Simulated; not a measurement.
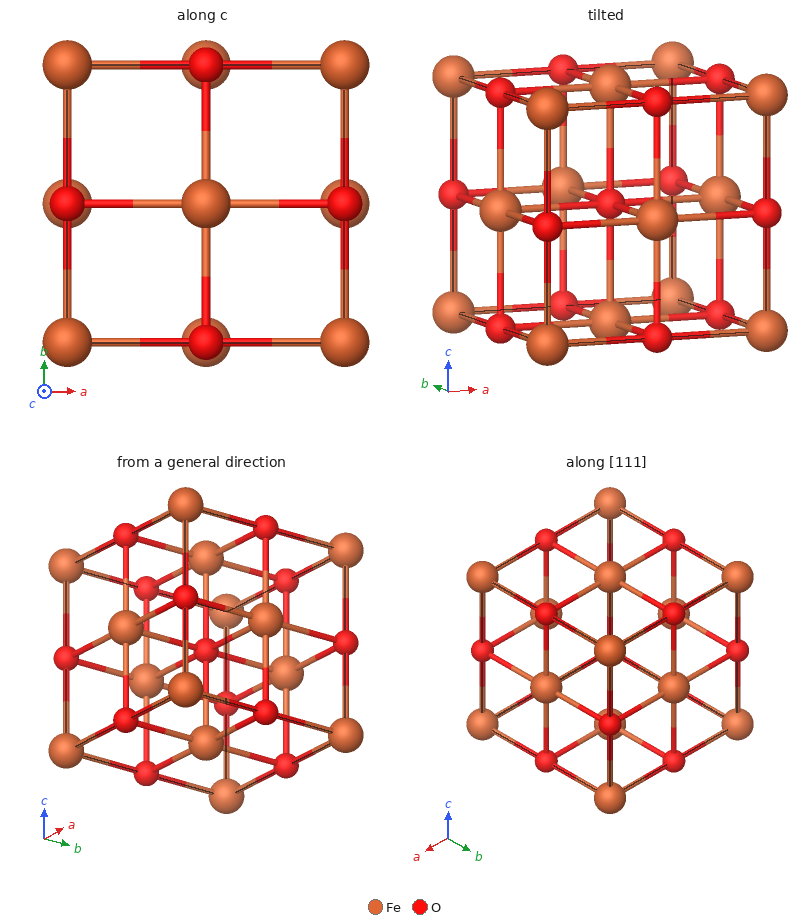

The crystal in a ball-and-stick representation, seen along the c axis, slightly off an axis, from a general direction and along [111]. Atoms at the boundary of the conventional unit cell (the box) are drawn once for each face, edge or corner they touch.

Edges and angles: a = 4.16 Å, b = 4.16 Å, c = 4.16 Å, α = 90.00°, β = 90.00°, γ = 90.00°.

Bonding distances used: Fe–O up to 2.57 Å (cut-off distances).

Question: Determine the stoichiometry.

Answer: FeO. The cell holds 4 Fe, 4 O, counting shared atoms by their share.

Question: Give the space group.

Answer: Fm-3m (No. 225), with Fe on 4a and O on 4b.

Question: Structure type?

Answer: Rock salt (NaCl type).

Source of the structure: a structure based on an entry of the Crystallography Open Database. The cell was then strained or its atoms displaced on purpose. It was relaxed at fixed volume with DFT PBEsol, scalar-relativistic, plane waves, PAW.

At this level of theory the run's own cell isn't at rest (compressed, at 14 GPa), so its distances can differ from those at equilibrium, the more so the softer the solid.

A run of the PBEsol fixed-volume relaxation behind this (2 atoms in its input) took 70 s of wall time on one thread of Arm Neoverse V1, with a peak memory of 0.6 GiB. The command was `dft run input.yaml --threads 1 --pin off --max-ram 2560MiB --backend cpu --events-out ev --progress --plain --runs-dir out`. The host was shared, so the time is rough. The program was a development build.
